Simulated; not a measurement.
The input:

```
crystal:
  lattice:
    - [-3.28322193, 3.28322193, 3.86078445]
    - [3.28322193, -3.28322193, 3.86078445]
    - [3.28322193, 3.28322193, -3.86078445]
  atoms:
    - { symbol: Li, position: [0.75, 0.25, 0.5] }
    - { symbol: Li, position: [0.25, 0.75, 0.5] }
    - { symbol: Eu, position: [0.0, 0.0, 0.0], spin: 7.0 }
    - { symbol: Ge, position: [0.5, 0.5, 0.0] }
    - { symbol: S, position: [0.46722, 0.46722, 0.60724] }
    - { symbol: S, position: [0.53278, 0.14002, 0.0] }
    - { symbol: S, position: [0.85998, 0.85998, 0.39276] }
    - { symbol: S, position: [0.14002, 0.53278, 0.0] }
basis:
  ecutwfc: 420
kpoints:
  mp_grid: { grid: [4, 4, 4] }
hamiltonian:
  xc: pbesol
scf:
  occupations: { method: gaussian, width: 0.1 }
  lower_state_search: "off"
output:
  forces: true
  stress: true
  eigenvalues: true
  populations: true
  hubbard: { sites: [{ species: Eu, l: f }] }
magnetization:
  spin_polarized: true
```

Launched with:
```bash
dft run input.yaml --threads 8 --pin off --max-ram 14336MiB --backend cpu --events-out ev --progress --plain --runs-dir out
```

How will the Eu f shell be filled?

Counting eigenvalues over 0.6 as filled, Eu has 7 filled f states (f⁷), 7 up and 0 down; the eigenvalues sum to 6.9.

The run may have settled in a state above the lowest, so this need not be the ground state. The k mesh is coarse for this system. Spin-orbit coupling is left out, which matters for Eu. Open shells can settle in several states, and this one need not be the lowest.

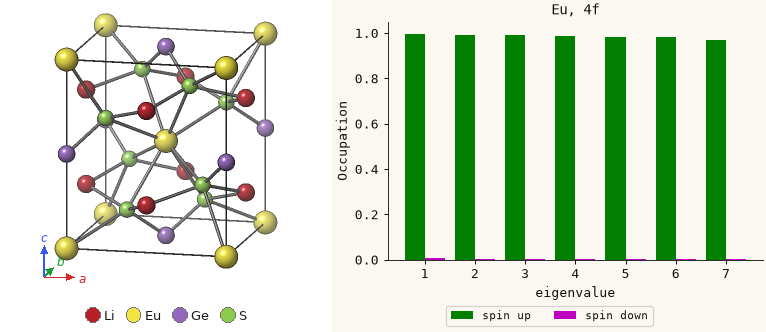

Eigenvalues of the local occupation matrix of the f shell (Löwdin-orthogonalised atomic projectors). The structure is drawn too.

Run time: the PBEsol single point behind this (8 atoms in its input) needed 4.3 s of wall time on 8 threads of Arm Neoverse V2, with a peak memory of 0.74 GiB. The host was shared with other jobs. The program was a development build.
